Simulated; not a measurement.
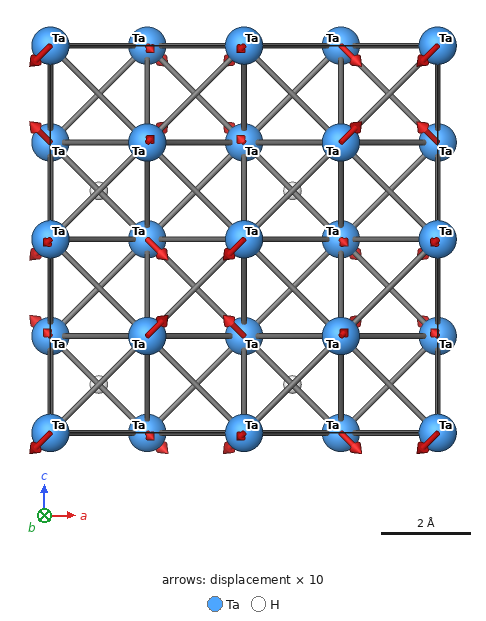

This is a relaxation of solid Ta8H (set up in F-43m) (coarse preliminary run). The starting structure is drawn; red arrows show the displacements (the part carried along by the change of the cell is left out), 10 times their true length.

Style: ball-and-stick. Shown: the conventional cell (4 times the calculation's cell), along the b axis. Lengths and directions refer to the drawn axes.

Case: 1 H put on empty site 2 of 8 host cells, relaxed.

Level of theory: DFT PBE, scalar-relativistic, plane waves, PAW. (plane-wave cutoff 420 eV; k-point mesh 4 × 4 × 4; occupations gaussian; smearing width 0.1 eV; no spin polarisation; cell and atoms relaxed; force threshold 0.0325 eV/Å; at most 70 steps)

What did the optimiser do to the structure, and how much energy did it gain?

Answer. Over 4 accepted moves (6 points after the start) the energy falls by 0.853 eV per cell of the calculation. Largest force component: 0.85 eV/Å at the start, 0.0071 eV/Å at the end. The pressure goes from −12.83 to −0.02 GPa. The line search rejected the trial step at point 1 of the run, counted from 0. At 1 point the geometry stayed and the basis and grid were re-selected for the new cell (energy shift of 4.0 meV per cell of the calculation at most each time). The largest moves relative to the cell, 0.083 Å, are those of Ta atoms. H stays in place. The volume changes by −7.5 %, with a = b = c 8.742 → 8.518 Å (−2.6 %). Some distances before and after: Ta–Ta 3.091 → 2.876 Å, Ta–Ta 3.091 → 2.964 Å, Ta–Ta 3.091 → 3.013 Å, Ta–Ta 3.091 → 3.148 Å. The space group stays F-43m (No. 216). The run took 27 s on 2 threads of Arm Neoverse V2, on a shared host, peak memory 0.45 GiB.
